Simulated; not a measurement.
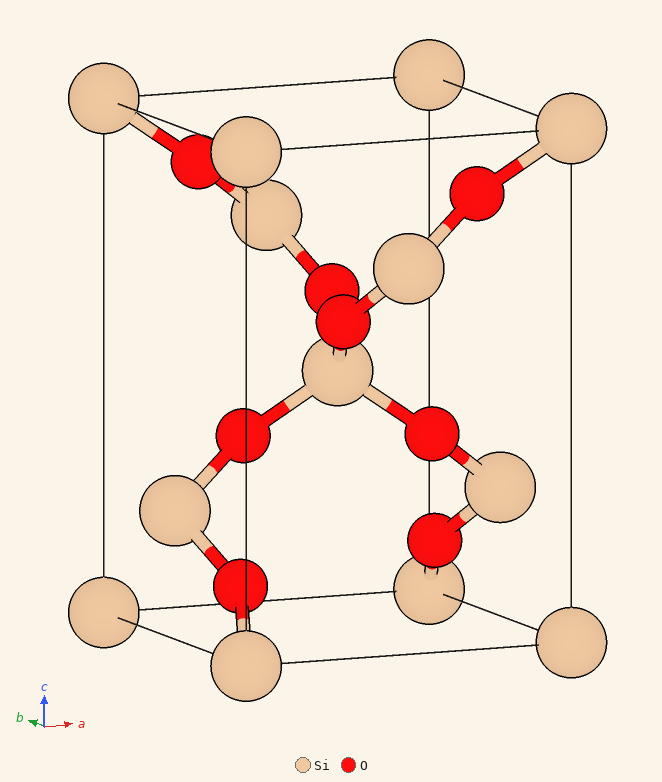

Shown here is a ball-and-stick view of the crystal, taken slightly off an axis. Thin lines show the conventional unit cell, with boundary atoms drawn in all their periodic places. Cell: a = 5.03 Å, b = 5.03 Å, c = 7.38 Å, α = 90.00°, β = 90.00°, γ = 90.00°.

The structure comes from a structure as deposited in the Crystallography Open Database. Earlier steps of the study may have refined or changed the cell and positions. An electronic-structure calculation with the program was run on it.

Question: State composition, symmetry and coordination.

Answer: The solid is SiO2. The symmetry is that of I-42d (No. 122), on a body-centred tetragonal lattice. The cell has 12 atoms, namely 4 Si, 8 O. Si is linked to four O in a tetrahedral arrangement at about 1.6 Å. O bonds to two Si in a bent arrangement at about 1.6 Å. The bonds build a three-dimensional framework.

Computational set-up: DFT PBEsol, scalar-relativistic, plane waves, PAW, 420 eV cutoff, k-points about 0.29 Å⁻¹ apart, Gaussian smearing of 0.02 eV, no spin polarisation.

Question: Metal or not?

Answer: An insulator at this level, with a gap of 5.71 eV, direct.

Question: Give the Bader charge of each element.

Answer: Si +3.29 e; O -1.64 e.

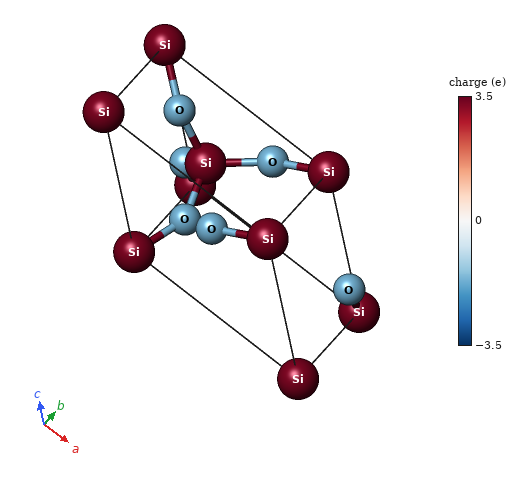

The atoms coloured by those charges. The run's cell of 6 atoms is drawn in a reduced setting, so axes and origin can differ from the first picture.

Question: Is the structure in equilibrium?

Answer: No. The largest force is 0.12 eV/Å, on O. The pressure is -2.1 GPa, so the cell would contract.

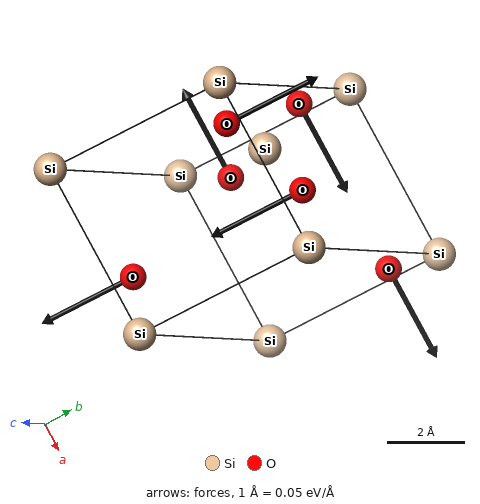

The forces as arrows. The run's cell of 6 atoms is drawn in a reduced setting, so axes and origin can differ from the first picture.

Run time: the PBEsol single point behind this (6 atoms in its input) took 1.9 min on one thread of Arm Neoverse V1, with a peak memory of 0.44 GiB. The command was `dft run input.yaml --threads 1 --pin off --max-ram 2560MiB --backend cpu --events-out ev --progress --plain --runs-dir out`. The host was shared, so the time is rough. The program was a development build.
